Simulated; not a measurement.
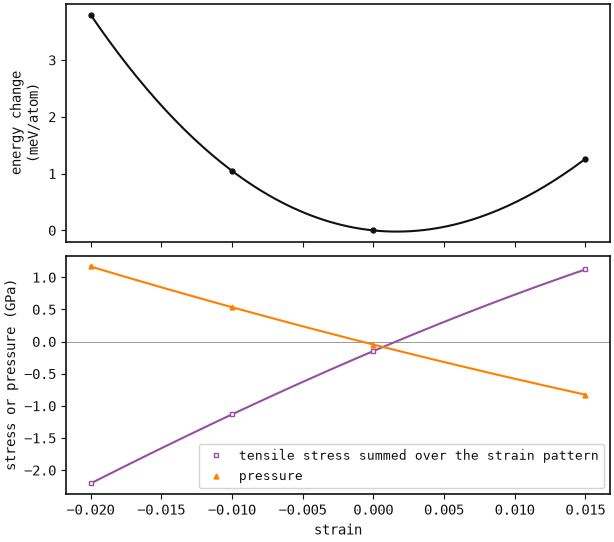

The figure shows the energy change, tensile stress summed over the strain pattern and pressure against strain for Sn, space group I4/mmm (No. 139).

Cell as given: a = 3.414 Å, b = 3.414 Å, c = 3.414 Å, α = 123.44°, β = 123.44°, γ = 84.14°; 1 atom.

Method: homogeneous strain of a crystal along one Voigt pattern with engineering shear, fractional coordinates fixed, by plane-wave density functional theory with PAW datasets, free energies less that of the undisturbed cell, pressure positive in compression; scalar-relativistic. Level: PBEsol, no spin polarisation.

wave cutoff 420 eV; k mesh 26×26×26; occupations Gaussian; smearing width 0.15 eV; k shift (0, 0, 0) (mesh steps); start relaxed; strain pattern (0, 1, 0, 0, 0, 0) (xx yy zz yz xz xy with engineering shear).

Tabulate the plotted points.

```csv
strain,energy change (meV/atom),tensile stress summed over the strain pattern (GPa),pressure (GPa)
-0.020,3.80,-2.207,1.168
-0.010,1.05,-1.133,0.535
0.000,0.00,-0.148,-0.046
0.015,1.26,1.122,-0.826
```

Run times: 4 of the runs behind this (PBEsol single point) took 33 s to 1.7 min of wall time each, on one thread of Intel Xeon at 2.5 GHz (Skylake/Cascade Lake). The hosts were shared, so the times are rough. The program was a development build.
